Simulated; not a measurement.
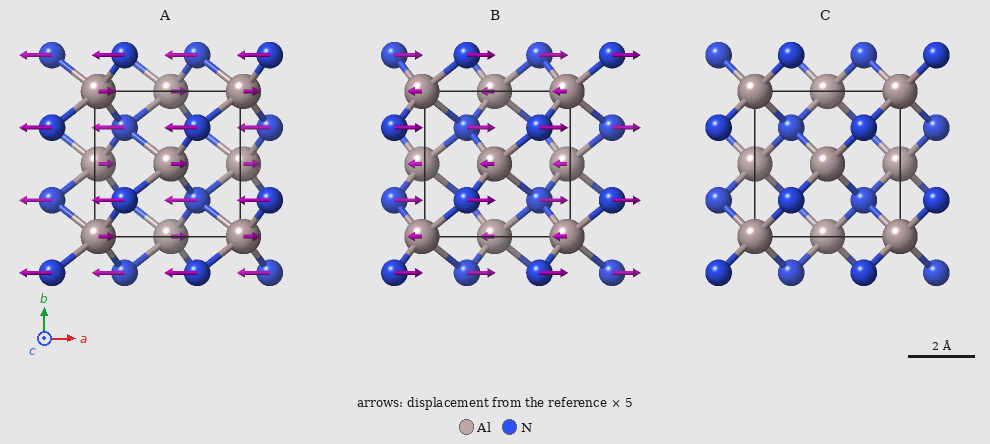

A scan of solid AlN (F-43m): a normal mode at the zone centre (one arbitrary combination within a set of 3 degenerate modes) is frozen in with the cell fixed, the amplitude being the largest displacement of an atom. The picture is a ball-and-stick view of the conventional cell (4 times the calculation's cell), seen along the c axis. Purple arrows: displacements from the reference. Lengths and directions refer to the drawn axes.

Theory: DFT PBE, scalar-relativistic, plane waves, PAW. Settings: plane-wave cutoff 420 eV; k-point mesh 10 × 10 × 10; occupations gaussian; smearing width 0.05 eV; no spin polarisation. Energies (free energies at the smearing named) are counted from the relaxed crystal.

Rank the frames from lowest to highest energy.

Answer. Lowest first: C (the amplitude 0.00 Å, 0 meV/cell), B (the amplitude 0.175 Å, 466 meV/cell), A (the amplitude −0.20 Å, 602 meV/cell). Over the whole scan: the harmonic wavenumber of the mode is 635 cm⁻¹, a stable vibration. Of the computed points the lowest is at the amplitude 0.00 Å, 0 meV/cell. The well is symmetric. At the highest point the shortest interatomic distance is 1.75 Å, against 1.91 Å in the reference.

Wall times, where recorded: PBE single point (9 runs, 2 atoms), 1.1 to 1.6 s each on 1 to 2 threads; PBE phonon run, 3 s on 2 threads. They ran on AMD EPYC 7R43 (Zen 3) or Intel Xeon Platinum 8488C (Sapphire Rapids). Each time covers all that its run computed. The hosts were shared, and the program was a development build.
